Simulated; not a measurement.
Here is a crystal structure:

```xyz
4
Lattice="3.2910 0.0000 0.0000 0.0000 3.2910 0.0000 0.0000 0.0000 4.6377" Properties=species:S:1:pos:R:3 pbc="T T T"
Al    1.6455    1.6455    2.3188
Ga    0.0000    0.0000    0.0000
N     1.6455    0.0000    3.4269
N     0.0000    1.6455    1.2108
```

Before looking at a picture, describe the arrangement of atoms.

Answer. The material is AlGaN2. It belongs to space group P-4m2 (No. 115) and has a primitive tetragonal lattice. In the cell are 1 Al, 1 Ga, 2 N, which makes 1 formula unit. Al is coordinated by four N in a tetrahedral arrangement at 1.98 Å. Ga is coordinated by four N in a tetrahedral arrangement at 2.04 Å. Each N has two Al and two Ga in a tetrahedral arrangement (1.98 Å to Al, 2.04 Å to Ga). The bonds build a three-dimensional framework.

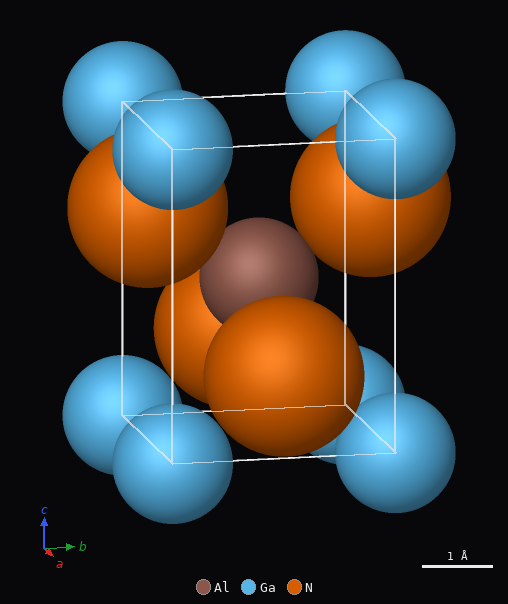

Space-filling drawing of the structure, looking slightly off an axis. Thin lines show the conventional unit cell, with boundary atoms drawn in all their periodic places.

The cell started as a structure listed in the Materials Project. The cell was then strained or its atoms displaced on purpose. The program was used for an electronic-structure calculation on it.

At this level of theory the cell isn't at rest (stretched, at -22 GPa), so its distances can differ from those at equilibrium, the more so the softer the solid.

The r2SCAN single point behind this (4 atoms in its input) took 5.5 s (wall time) on 4 threads of Arm Neoverse V1, with a peak memory of 0.48 GiB. Launch command: `dft run input.yaml --threads 4 --pin off --max-ram 4608MiB --backend cpu --events-out ev --progress --plain --runs-dir out`. The host was shared, so the time is rough. The program was a development build.
